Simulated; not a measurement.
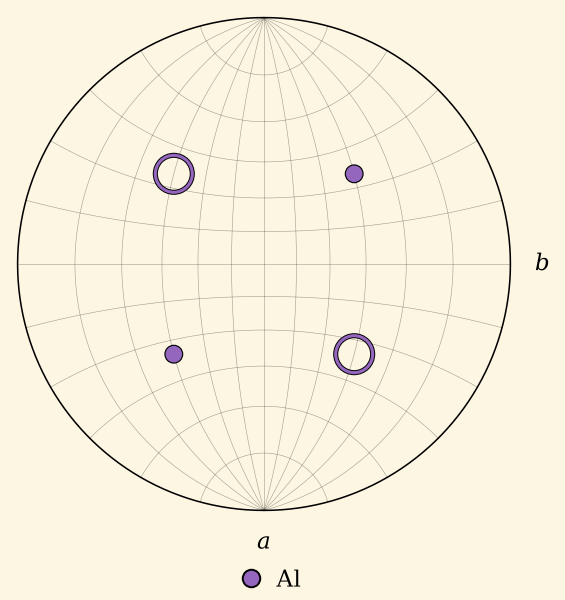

Crystal: AlN, the geometry relaxed with DFT, PBEsol, plane waves, PAW. Directions from one nitrogen atom at (1/4, 1/4, 1/4) to its bonded neighbours, in stereographic projection down c (filled: above the plane of the page or in it, open: below). Geometry calculated from the standardised cell; symmetry tolerance 0.002 Å.

Neighbours are counted up to 2.34 Å for Al.

```cif
data_structure
_symmetry_space_group_name_H-M 'P 1'
_symmetry_Int_Tables_number 1
_cell_length_a 4.3773
_cell_length_b 4.3773
_cell_length_c 4.3773
_cell_angle_alpha 90.000
_cell_angle_beta 90.000
_cell_angle_gamma 90.000
_cell_volume 83.87
loop_
_atom_site_label
_atom_site_type_symbol
_atom_site_fract_x
_atom_site_fract_y
_atom_site_fract_z
_atom_site_occupancy
Al1 Al 0.00000 0.00000 0.00000 1
N1 N 0.25000 0.25000 0.25000 1
Al2 Al 0.00000 0.50000 0.50000 1
N2 N 0.25000 0.75000 0.75000 1
Al3 Al 0.50000 0.00000 0.50000 1
N3 N 0.75000 0.25000 0.75000 1
Al4 Al 0.50000 0.50000 0.00000 1
N4 N 0.75000 0.75000 0.25000 1
```

### How many neighbours are there, and at what angles?

4: 4 Al at 1.90 Å. Angles between bonds: 109° (6×).

### What is the site's symmetry in the crystal?

Point group -43m (Td), order 24: three −4 axes, four threefold axes, six mirror planes. In F-43m (No. 216) this is Wyckoff position 4c.

Cost: the PBEsol relaxation behind this (2 atoms in its input) took 1.1 s (wall time) on 2 threads of AMD EPYC 7R13 (Zen 3), with a peak memory of 0.49 GiB. Launch command: `dft run input.yaml --threads 2 --pin off --max-ram 20275MiB --backend cpu --events-out ev --progress --plain --runs-dir out`. The host was shared, and the program was a development build.
